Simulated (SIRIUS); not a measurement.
## Energy of Fe along an even scaling of the cell

System: Fe (P6₃/mmc, 2 atoms in the cell).
Method: Kohn-Sham DFT of a periodic cell, PBEsol, dojo-sr-pbesol-0.4.1-standard, spin-polarised (SIRIUS 7.12.0).

The 7 runs differ only in the geometry, by an even scaling of the cell at fixed fractional positions. The structure derives from a Materials Project entry.

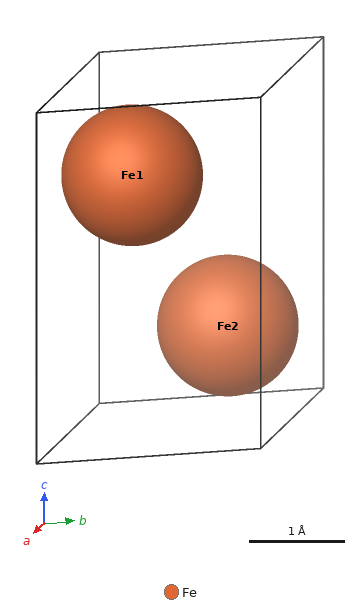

Figure 1. The structure of run 4 (spheres-only view of the cell of the calculation, seen slightly off an axis; atoms are numbered from 1 in the order of the input). An atom can appear more than once, as a periodic image.

## Input of run 4
```
{
  "control": {
    "processing_unit": "cpu",
    "verbosity": 2,
    "num_bands_to_print": 25,
    "print_forces": true,
    "print_stress": true
  },
  "parameters": {
    "electronic_structure_method": "pseudopotential",
    "xc_functionals": ["XC_GGA_X_PBE_SOL", "XC_GGA_C_PBE_SOL"],
    "gk_cutoff": 9.5,
    "pw_cutoff": 19.0,
    "ngridk": [12, 12, 7],
    "shiftk": [0, 0, 0],
    "smearing": "fermi_dirac",
    "smearing_width": 0.0018374661,
    "num_bands": 25,
    "num_mag_dims": 1,
    "num_dft_iter": 100,
    "energy_tol": 1e-08,
    "density_tol": 1e-06
  },
  "iterative_solver": {
    "type": "davidson",
    "min_tolerance": 1e-10
  },
  "mixer": {
    "type": "anderson",
    "beta": 0.5,
    "max_history": 8
  },
  "settings": {
    "tol_ne": 1e-10,
    "pseudo_grid_cutoff": 6.5,
    "smooth_initial_mag": true
  },
  "unit_cell": {
    "lattice_vectors": [
      [4.599891180397, 0.0, 0.0],
      [-2.299945590293, 3.983622616898, 0.0],
      [0.0, 0.0, 7.260203937059]
    ],
    "atom_coordinate_units": "lattice",
    "atom_types": ["Fe"],
    "atom_files": {
      "Fe": "Fe.json"
    },
    "atoms": {
      "Fe": [
        [0.6666666667, 0.3333333333, 0.75, 0.0, 0.0, 3.0],
        [0.3333333333, 0.6666666667, 0.25, 0.0, 0.0, 3.0]
      ]
    }
  }
}
```

Command:
```bash
upf_to_json Fe.upf
OMP_NUM_THREADS=1 sirius.scf --input=sirius.json --output=out.json --task=0
```

Run 6 differs from it as follows:
```diff
-      [4.599891180397, 0.0, 0.0],
-      [-2.299945590293, 3.983622616898, 0.0],
-      [0.0, 0.0, 7.260203937059]
+      [4.660423005918, 0.0, 0.0],
+      [-2.330211503054, 4.036044715636, 0.0],
+      [0.0, 0.0, 7.355743892406]
```

## Results, with one run withheld

```csv
run,volume per atom (Å³),"free energy per atom, from the lowest run given (meV)",pressure (GPa)
1,9.266,31.90,20.41
2,9.463,11.86,12.04
3,9.660,1.57,4.56
4,9.857,0.00,−2.13
5,10.054,6.22,−8.11
6,10.251,?,?
7,10.448,38.79,−18.23
```

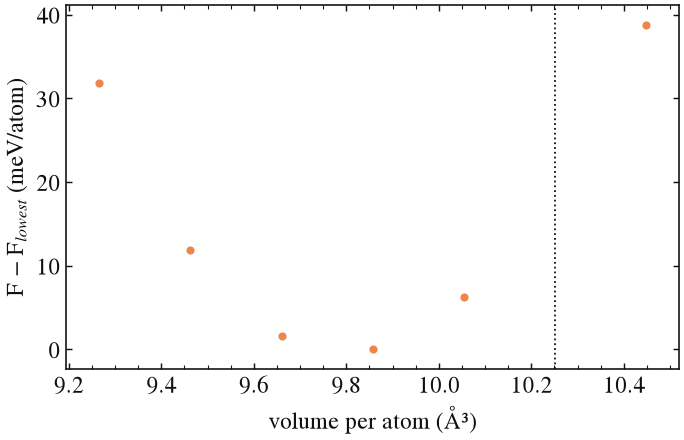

Figure 2. Free energy per atom of the runs given; the dotted line marks run 6.

What should run 6 give?

A cubic polynomial in V^(−2/3) (the Birch–Murnaghan form), fitted to the 6 runs given, misses them by under 0.01 meV per atom. With x = V^(−2/3) − 0.21868 Å⁻², it reads F = −0.35657 + 234.22 x + 4.7014e+05 x² + 6.4033e+05 x³ (meV per atom). At run 6 it gives 19.39 meV per atom, and the run itself gives 19.39. The slope of the fit gives a pressure −dF/dV of −13.34 GPa there, and the run prints −13.46 GPa. The two needn't agree exactly: the fit is approximate, and the printed stress is taken on a finite basis. The fit has its minimum at 9.796 Å³ per atom, where V d²F/dV² gives 326 GPa. Cell shape and fractional positions are held, so this is the stiffness under even scaling; the relaxed bulk modulus wasn't computed.

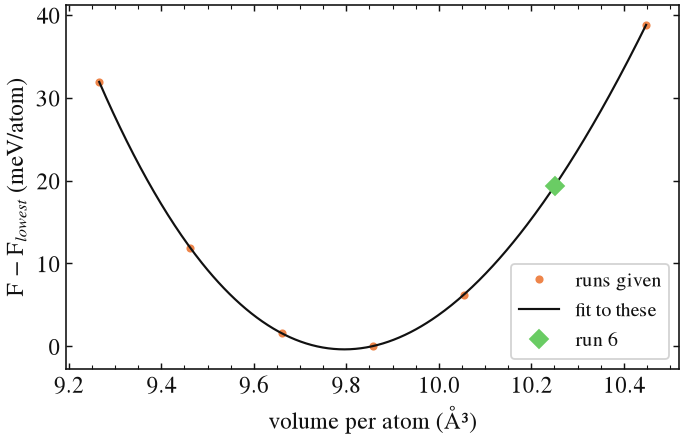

Figure 3. The fit and the withheld run.

## Some lines of the output (run 6)
```
[...]
[find] Efermi                         :       0.76599171
[find] Total energy                   :    -250.43196057 (Ha),    -500.86392113 (Ry)
[find] Free energy (E-TS)             :    -250.43271723 (Ha),    -500.86543446 (Ry)
[find] Efermi                         :       0.76589703
[find] Total energy                   :    -250.43196056 (Ha),    -500.86392112 (Ry)
[find] Free energy (E-TS)             :    -250.43271728 (Ha),    -500.86543455 (Ry)
[find] Efermi                         :       0.76590158
[find] Total energy                   :    -250.43196057 (Ha),    -500.86392114 (Ry)
[find] Free energy (E-TS)             :    -250.43271728 (Ha),    -500.86543456 (Ry)
[find] Efermi                         :       0.76589538
[find] Free energy (E-TS)             :    -250.43271729 (Ha),    -500.86543457 (Ry)
[find] Efermi                         :       0.76589832
[find] Efermi                         :       0.76589775
[find] Efermi                         :       0.76589797
```

Notes: Points of doubt noted for this run: start moment lost.

Timing: 7 timed runs behind this (PBEsol single point; inputs of 2 atoms) needed 38 s to 2 min of wall time each (median 42 s), on 1 to 4 threads of AMD EPYC 9R45 (Zen 5) or Intel Xeon Platinum 8488C (Sapphire Rapids). The hosts were shared, so the times are rough.
